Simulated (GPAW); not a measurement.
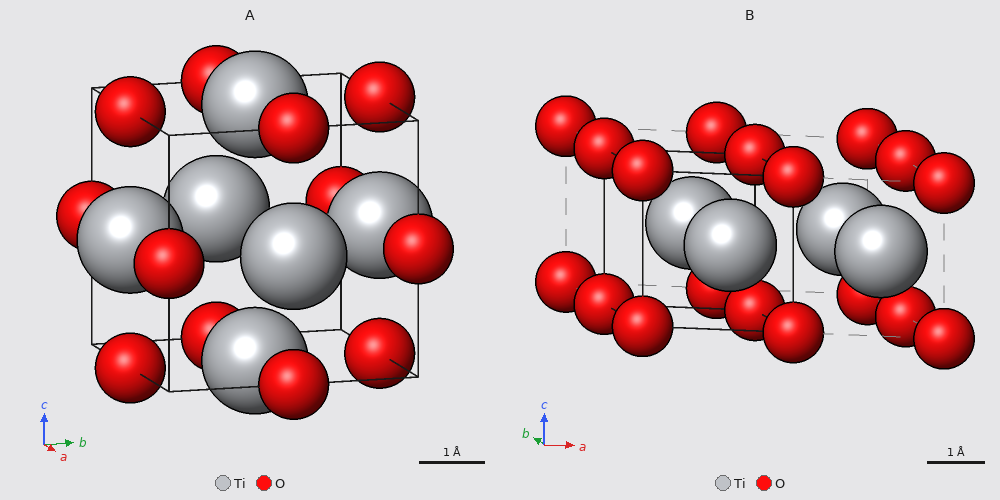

Two structures of TiO, each relaxed (cell and atoms) at zero pressure; conventional cells in solid outline, small ones repeated, each panel with its own scale. Alike in all runs: GPAW 26.7.0; functional PBEsol; dispersion D3(BJ)+ATM; potentials PAW data sets generated in the run's folder for this functional; cutoff 800 eV; occupations fermi-dirac, width 0.05 eV; no spin polarisation; no spin-orbit coupling.

Question: Name the structure in each panel.

Answer: A: 6 atoms a cell on a primitive cubic lattice, Pm-3m; B: tungsten carbide (WC) type, P-6m2.

Question: Which of these is lowest in energy, and how far above it do the others lie?

Answer: B, then A (+101 meV/atom), static energies at zero smearing.

Question: Collect the results in a table.

Answer:
| panel | space group | E − E(lowest) (meV/atom) | volume (Å³/atom) |
| --- | --- | --- | --- |
| B | P-6m2 | 0 | 9.3 |
| A | Pm-3m | 101 | 10.8 |

The starts are database entries or structure types tried for this composition, and the most stable form need not be among them.

Caveat: the grids may change between steps.

Timing: of two timed runs behind this (inputs of 2 to 6 atoms), the shorter took 87 s of wall time and the longer 3.3 min, on one thread of Arm Neoverse V2. The hosts were shared with other jobs, which can slow a run.
